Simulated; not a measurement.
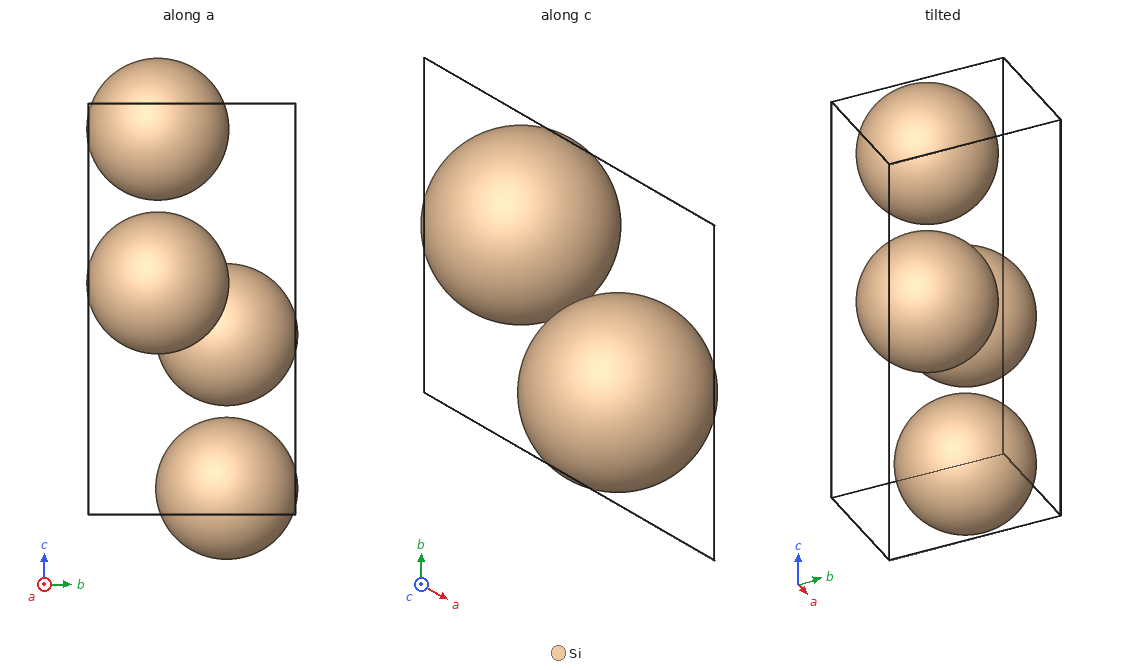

Structure drawing (space-filling), viewed along the a axis, along the c axis and slightly off an axis. One conventional unit cell is outlined, and atoms on its boundary appear in each equivalent place. Cell: a = 3.697 Å, b = 3.697 Å, c = 6.365 Å, α = 90.00°, β = 90.00°, γ = 120.00°.

In words:

The element is silicon. Its lattice is primitive hexagonal, its space group P6_3/mmc (No. 194). The cell holds four atoms. Si bonds to four Si in a tetrahedral arrangement at about 2.3 to 2.4 Å.

The initial geometry was a structure listed in the Materials Project. The cell was then strained or its atoms displaced on purpose. A calculation with the program used it as input.

At this level of theory the cell isn't at rest (compressed, at 9 GPa), so its distances can differ from those at equilibrium, the more so the softer the solid.

The PBE single point behind this (4 atoms in its input) needed 2 s (wall time) on 2 threads of Intel Xeon at 2.7 GHz, with a peak memory of 0.38 GiB. The host was shared, so the time is rough. The program was a development build.
